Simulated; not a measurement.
## Energy of AlN along a shift of atoms along one path

System: AlN (Cmc2₁, 4 atoms in the cell).
Method: DFT r2SCAN, scalar-relativistic, plane waves, PAW, no spin polarisation.

The 8 runs differ only in the geometry, by a shift of atoms along one path in a fixed cell. The shift s is measured from run 5: Al1 moves along the Cartesian direction (0.00, 1.00, 0.00), and Al2, N3 and N4 with it in fixed proportion. The structure derives from an entry of the Crystallography Open Database.

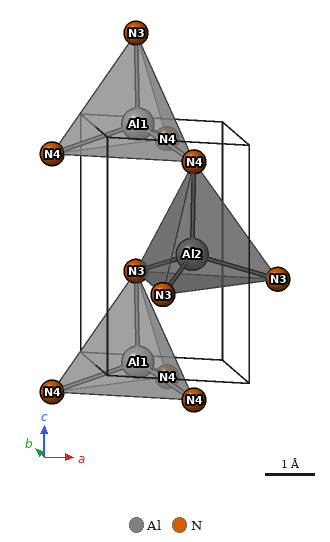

Figure 1. The structure of run 5 (polyhedral view of the cell of the calculation, seen slightly off an axis; polyhedra are completed across the faces of the cell; atoms are numbered from 1 in the order of the input). An atom can appear more than once, as a periodic image.

**Input of run 5**
```yaml
crystal:
  lattice:
    - [3.1110021516, 0.0, 0.0]
    - [-1.5555010758, 2.6942068945, 0.0]
    - [0.0, 0.0, 4.978]
  atoms:
    - { symbol: Al, position: [0.3444683356, 0.6889366713, 0.0] }
    - { symbol: Al, position: [0.6555316644, 0.3110633287, 0.5] }
    - { symbol: "N", position: [0.3235772092, 0.6471544184, 0.385] }
    - { symbol: "N", position: [0.6764227908, 0.3528455816, 0.885] }
basis:
  ecutwfc: 500
kpoints:
  mp_grid: { grid: [12, 12, 6] }
hamiltonian:
  xc: r2scan
scf:
  occupations: { method: gaussian, width: 0.05 }
output:
  forces: true
  stress: true
  eigenvalues: true
```

Command:
```bash
dft run input.yaml --threads 2 --pin off --max-ram 5120MiB --backend cpu --events-out ev --progress --plain --runs-dir out
```

Run 2 differs from it as follows:
```diff
-    - { symbol: Al, position: [0.3444683356, 0.6889366713, 0.0] }
-    - { symbol: Al, position: [0.6555316644, 0.3110633287, 0.5] }
-    - { symbol: "N", position: [0.3235772092, 0.6471544184, 0.385] }
-    - { symbol: "N", position: [0.6764227908, 0.3528455816, 0.885] }
+    - { symbol: Al, position: [0.3166308299, 0.6332616597, 0.0] }
+    - { symbol: Al, position: [0.6833691701, 0.3667383403, 0.5] }
+    - { symbol: "N", position: [0.3479675195, 0.6959350391, 0.385] }
+    - { symbol: "N", position: [0.6520324805, 0.3040649609, 0.885] }
```

**Results, with one run withheld**

```tsv
run	shift s of Al1 (Å)	free energy per atom, from the lowest run given (meV)	pressure (GPa)	gap on the mesh (eV)	force along the path (eV/Å)
1	−0.1800	28.98	−0.91	4.63	2.035
2	−0.1500	?	?	?	?
3	−0.1200	5.85	−0.68	4.76	1.040
4	−0.0300	0.00	−0.62	4.79	−0.537
5	0.0000	6.07	−0.68	4.75	−1.084
6	0.0300	16.29	−0.77	4.70	−1.640
7	0.0450	22.96	−0.83	4.67	−1.920
8	0.0600	30.69	−0.89	4.63	−2.201
```

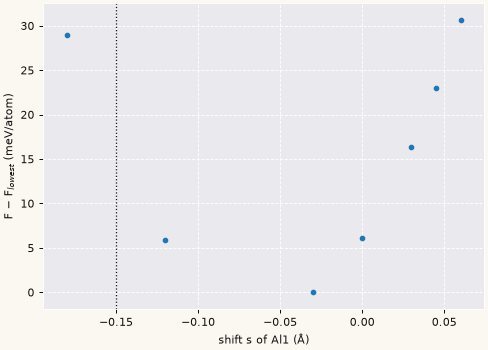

Figure 2. Free energy per atom of the runs given; the dotted line marks run 2.

Fit the runs given and predict run 2.

A cubic polynomial in the coordinate, fitted to the 7 runs given, misses them by at most 0.01 meV per atom. With x = s + 0.0279, it reads F = 0.2989 + 143.61 x + 2257.9 x² + 486.14 x³ (meV per atom). At run 2 it gives 15.54 meV per atom, and the run itself gives 15.55. The slope of the fit gives a force −dF/ds of 1.544 eV/Å along the path (summed over the atoms that move), and the printed forces give 1.543 eV/Å. The fit has its minimum at s = −0.0600 Å. The gap on the mesh lies between 4.63 eV (run 8) and 4.79 eV (run 4); run 2 has 4.70 eV. These are gaps of this functional on this mesh, which can miss the band edges; they aren't the measured gap.

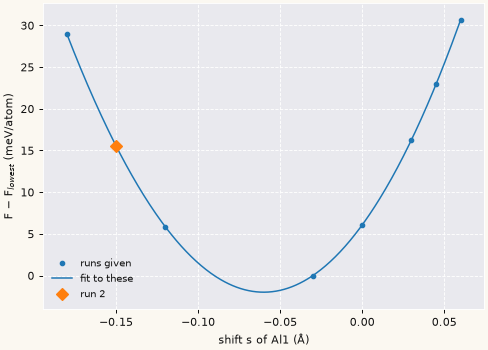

Figure 3. The fit and the withheld run.

**Output, shortened to warnings, some set-up lines, iterations and results (run 2)**
```
Basis set: ecut = 500 eV, 1087 PW (Γ), exchange–correlation on 96×96×160 points (64 copies of the dense FFT grid, shifted against one another)
Symmetry: 4 space group operations
k-points: 172 of 864 (time reversal used)
Initial density: superposition of atomic densities (neutral atoms: chi_scale 0, normalization atom), corrected by the library's trained network
[...]
SCF iter   1: F=—  HF=-1856.755094 eV  |F-HF|=—  |Δ(HF+E_count)|=         —  Δρ=6.57e-3  dr2=1.78e-2  dr2_τ=3.09e-1  ethr=1.77e-3  ⟨swp⟩=5.7  Hψ=13730  notcnv=0
SCF iter   2: F=—  HF=-1856.897156 eV  |F-HF|=—  |Δ(HF+E_count)|=   1.42e-1  Δρ=4.51e-3  dr2=3.84e-3  dr2_τ=2.94e-4  ethr=1.11e-4  ⟨swp⟩=2.5  Hψ=5643  notcnv=0
SCF iter   3: F=—  HF=-1856.896834 eV  |F-HF|=—  |Δ(HF+E_count)|=   3.22e-4  Δρ=6.82e-4  dr2=1.42e-4  dr2_τ=6.10e-5  ethr=2.40e-5  ⟨swp⟩=1.1  Hψ=2089  notcnv=0
SCF iter   4: F=—  HF=-1856.896822 eV  |F-HF|=—  |Δ(HF+E_count)|=   1.16e-5  Δρ=1.90e-4  dr2=1.59e-5  dr2_τ=9.46e-7  ethr=8.86e-7  ⟨swp⟩=2.0  Hψ=3245  notcnv=0
SCF iter   5: F=—  HF=-1856.896819 eV  |F-HF|=—  |Δ(HF+E_count)|=   3.52e-6  Δρ=4.24e-5  dr2=8.70e-7  dr2_τ=9.41e-8  ethr=9.91e-8  ⟨swp⟩=2.0  Hψ=3360  notcnv=0
SCF iter   6: F=—  HF=-1856.896819 eV  |F-HF|=—  |Δ(HF+E_count)|=   4.55e-8  Δρ=1.97e-5  dr2=1.92e-7  dr2_τ=3.87e-9  ethr=6.25e-10  ⟨swp⟩=5.1  Hψ=10552  notcnv=0
SCF iter   7: F=-1856.896819 eV  HF=-1856.896819 eV  |F-HF|=7.46e-9  |Δ(HF+E_count)|=   1.74e-8  Δρ=5.33e-6  dr2=1.40e-8  dr2_τ=3.27e-10  ethr=6.25e-10  ⟨swp⟩=4.0  Hψ=6543  …
SCF 1 converged in 7 iterations: F = -1856.896819 eV  dr2 = 1.40e-8
SCF converged after 7 iterations
Free energy (F): -1856.896819 eV
Harris-Foulkes:  -1856.896819 eV  (|F-HF|=7.46e-9)
Internal energy: -1856.896819 eV  (E = F + TS)
E sigma→0 (E₀):  -1856.896819 eV
Fermi energy:    9.369006 eV
--- Per-component energies (eV) ---
  E_band       = 22.985918
  E_kinetic    = 320.962061
  E_local      = -448.509957  (includes V_loc(G=0)·N_el)
  E_nonlocal   = 108.447547
  E_hartree    = 157.298132
  E_xc         = -197.702605
  E_vxc        = -238.331933  (∫ρ·V_xc dr)
  E_paw        = -1204.862457  (= ΣΔE_a)
  E_vpaw       = -46.976224  (= ΣTr[D̂ρ^β])
  E_aug_tail   = 0.000035  (compensation charges beyond the density's cutoff)
  E_vtau       = 12.800787  (kinetic-family band-sum trace: ∫τ·v_τ [+ j·A + Jᵃ·Aᵃ] dr)
  E_ewald      = -592.350229
  E_core_change = -0.179345  (= ΣΔE_core)
  E_smearing   = -0.000000  (= −TS)
  E_closure    = 0.000000  (closes the sum)
  Σ components = -1856.896819   (vs F -1856.896819, Δ=0.00e0)
--- Forces (eV/Å), atoms counted from 1 ---
  atom   1  Al    -0.00000000     0.52865281     0.23892697
  atom   2  Al     0.00000000    -0.52865281     0.23892697
  atom   3  N      0.00000000    -0.27736487    -0.23886546
  atom   4  N     -0.00000000     0.27736487    -0.23886546
  max |Σ_I F_I| component: 1.23e-4 eV/Å
--- Stress (GPa, compression-positive) ---
       -0.332019       0.000000      -0.000000
        0.000000      -0.548541       0.000000
       -0.000000       0.000000      -1.458681
  P = ⅓ Tr σ = -0.7797 GPa (-7.797 kbar)
```

Timing: 8 timed runs behind this (r2SCAN single point; inputs of 4 atoms) needed 9.9 to 10 s of wall time each (median 10 s), on 2 threads of Arm Neoverse V1. The hosts were shared with other jobs. The program was a development build.
